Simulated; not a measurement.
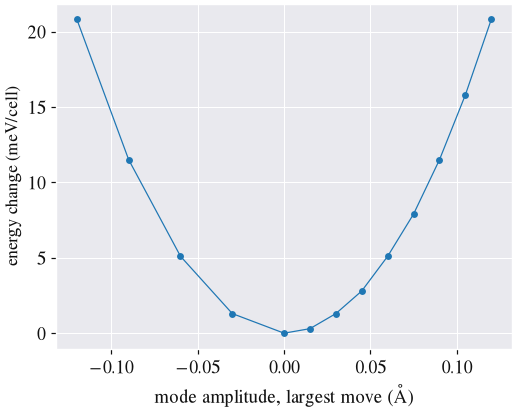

How it was computed, with an electronic-structure code: a normal mode of the cell frozen into a crystal at growing amplitude, by plane-wave density functional theory with PAW datasets, free energies less that of the undisturbed cell; scalar-relativistic. Level: PBEsol, no spin polarisation.

- wave cutoff: 420 eV
- k mesh: 12×12×8
- occupations: Gaussian
- smearing width: 0.15 eV
- k shift: (0, 0, 0) (mesh steps)
- start: relaxed

The given structure:
```yaml
crystal:
  lattice:
    - [3.99697, 0.00000, 0.00000]
    - [-1.99848, 3.46148, 0.00000]
    - [0.00000, 0.00000, 6.59637]
  atoms:
    - { symbol: Ge, position: [0.66667, 0.33333, 0.06291] }
    - { symbol: Ge, position: [0.33333, 0.66667, 0.56291] }
    - { symbol: Ge, position: [0.66667, 0.33333, 0.43709] }
    - { symbol: Ge, position: [0.33333, 0.66667, 0.93709] }
```

Displacement pattern for amplitude 1 (x, y, z for each atom, in the order of the cell):
```csv
atom,x,y,z
Ge1,-0.71,-0.71,0.00
Ge2,0.71,0.71,0.00
Ge3,0.71,0.71,0.00
Ge4,-0.71,-0.71,0.00
```

Energy change against mode amplitude for Ge, space group P6_3/mmc (No. 194).

The points at mode amplitude −0.09, −0.03, 0.06 and 0.12 follow from computed ones by symmetry.

The energy change is 20.8 meV/cell at mode amplitude −0.120 Å and 20.8 meV/cell at 0.120 Å; the lowest computed point is at mode amplitude 0.000 Å (0.0 meV/cell), in a single well. The harmonic force constant k (E = k x²/2 near the start) is 2.78 eV/Å². The phonon wavenumber is 51 cm⁻¹.

Timing: 9 of the runs behind this (PBEsol single point; inputs of 4 atoms) took 7.2 to 54 s of wall time each (median 35 s), on 2 threads of AMD EPYC 7R43 (Zen 3). Launch command: `dft run input.yaml --threads 2 --pin off --max-ram 5120MiB --backend cpu --events-out ev --progress --plain --runs-dir out`. The hosts were shared, so the times are rough. The program was a development build.
